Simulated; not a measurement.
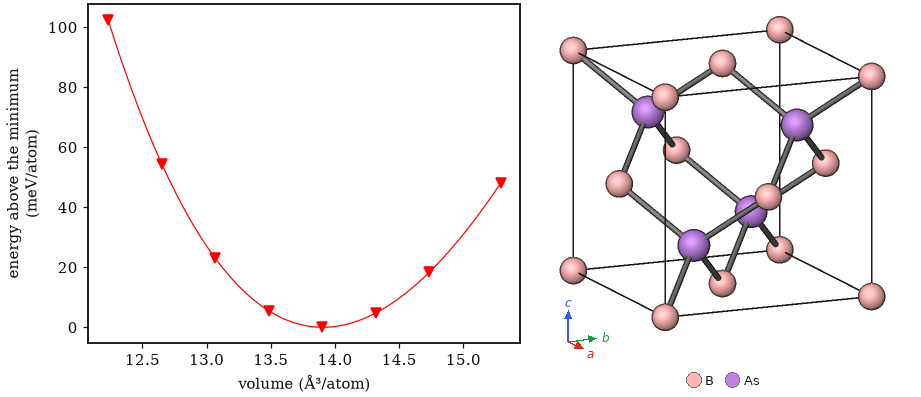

The plot gives the computed energy above the minimum against volume for BAs, space group F-43m (No. 216). The conventional cell is drawn beside the plot.

Starting cell:
```yaml
crystal:
  lattice:
    - [0.00000, 2.40441, 2.40441]
    - [2.40441, 0.00000, 2.40441]
    - [2.40441, 2.40441, 0.00000]
  atoms:
    - { symbol: B, position: [0.00000, 0.00000, 0.00000] }
    - { symbol: As, position: [0.25000, 0.25000, 0.25000] }
```

Calculation: third-order Birch-Murnaghan fit to density functional energies at scaled volumes of the given relaxed cell, shape and atoms relaxed at each volume (as far as symmetry leaves them free); energies count from the fitted minimum; plane waves with PAW datasets, Γ-centred k mesh. Level: PBE, no spin polarisation.

- wave cutoff: 420 eV
- k mesh: 10×10×10
- occupations: Gaussian
- smearing width: 0.02 eV

From this curve and the settings, what does the calculation give for the pressure and gap on the k mesh at the same points?

The pressure falls from 21.87 GPa at volume 12.232 Å³/atom to −10.24 GPa at 15.290 Å³/atom, and changes sign near 13.90 Å³/atom. The gap on the k mesh stays open and runs from 1.069 eV at volume 12.232 Å³/atom to 1.292 eV at 15.290 Å³/atom.

| volume (Å³/atom) | pressure (GPa) | gap on the k mesh (eV) |
| --- | --- | --- |
| 12.232 | 21.87 | 1.069 |
| 12.649 | 15.09 | 1.106 |
| 13.066 | 9.28 | 1.141 |
| 13.483 | 4.31 | 1.173 |
| 13.900 | 0.04 | 1.204 |
| 14.317 | −3.62 | 1.233 |
| 14.734 | −6.75 | 1.260 |
| 15.290 | −10.24 | 1.292 |

Caveats: a crossing between the sampled k points may be missed.

Wall times with 2 atoms in the input, where recorded: PBE single point (7 runs), 0.86 to 1.2 s each on one thread of Intel Xeon 6975P-C (Granite Rapids); PBE cell relaxation, 1.2 s on 4 threads of AMD EPYC 9R45 (Zen 5). Launch command of the longest: `dft run input.yaml --threads 4 --pin off --max-ram 11264MiB --backend cpu --events-out ev --progress --plain --runs-dir out`. This isn't a like-for-like benchmark. The hosts were shared, and the program was a development build.
